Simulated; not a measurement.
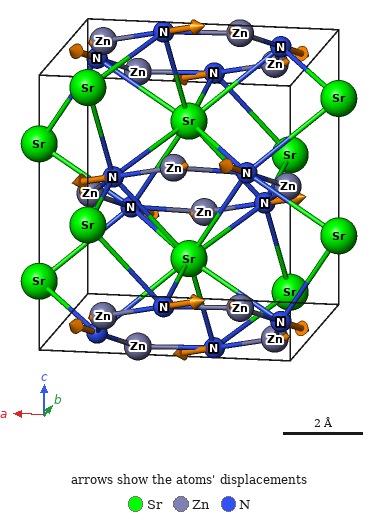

One vibrational mode of crystalline SrZn2N2 at the zone centre. The orange arrows give the relative displacements of the atoms. A ball-and-stick model of the conventional cell (2 times the calculation's cell), seen from a free direction. Lengths and directions refer to the drawn axes.

Level of theory: DFT PBEsol, scalar-relativistic, plane waves, PAW.

Input file:
```yaml
crystal:
  lattice:
    - [-3.2616171041, 3.2616171041, 3.5988925898]
    - [3.2616171041, -3.2616171041, 3.5988925898]
    - [3.2616171041, 3.2616171041, -3.5988925898]
  atoms:
    - { symbol: Sr, position: [0.25, 0.25, 0.0] }
    - { symbol: Sr, position: [0.75, 0.75, 0.0] }
    - { symbol: Zn, position: [0.8674604054, 0.3674604054, 0.2349208108] }
    - { symbol: Zn, position: [0.1325395946, 0.6325395946, 0.7650791892] }
    - { symbol: Zn, position: [0.3674604054, 0.1325395946, 0.5] }
    - { symbol: Zn, position: [0.6325395946, 0.8674604054, 0.5] }
    - { symbol: "N", position: [0.3342186218, 0.8342186218, 0.1684372436] }
    - { symbol: "N", position: [0.6657813782, 0.1657813782, 0.8315627564] }
    - { symbol: "N", position: [0.8342186218, 0.6657813782, 0.5] }
    - { symbol: "N", position: [0.1657813782, 0.3342186218, 0.5] }
basis:
  ecutwfc: 420
kpoints:
  mp_grid: { grid: [8, 8, 8] }
hamiltonian:
  xc: pbesol
scf:
  occupations: { method: gaussian, width: 0.05 }
output:
  eigenvalues: true
phonons:
  method: fd
  supercell: [1, 1, 1]
  amplitude: 0.02
  eigenvectors: true
  dielectric: false
```

Launched with:
```bash
dft run input.yaml --threads 2 --pin off --max-ram 5120MiB --backend cpu --events-out ev --progress --plain --runs-dir out
```

Frequencies are those without the non-analytic (LO–TO) term.

Describe the mode and give its frequency.

Answer. This is the A₁g mode at 23.1 THz, the highest optical level (4 lower levels are imaginary, so the structure is unstable), Raman-active by symmetry. The Sr atoms stay at rest; atoms of one kind move against one another, with no net shift of any sublattice; it stretches the shortest N–Zn bonds (1.86 Å); the kinetic energy is shared as N 88 %, Zn 12 %.

Run time: the PBEsol phonon run behind this needed 9.5 min (wall time) on 2 threads of Arm Neoverse V1, with a peak memory of 1.2 GiB. The host was shared, and the program was a development build.
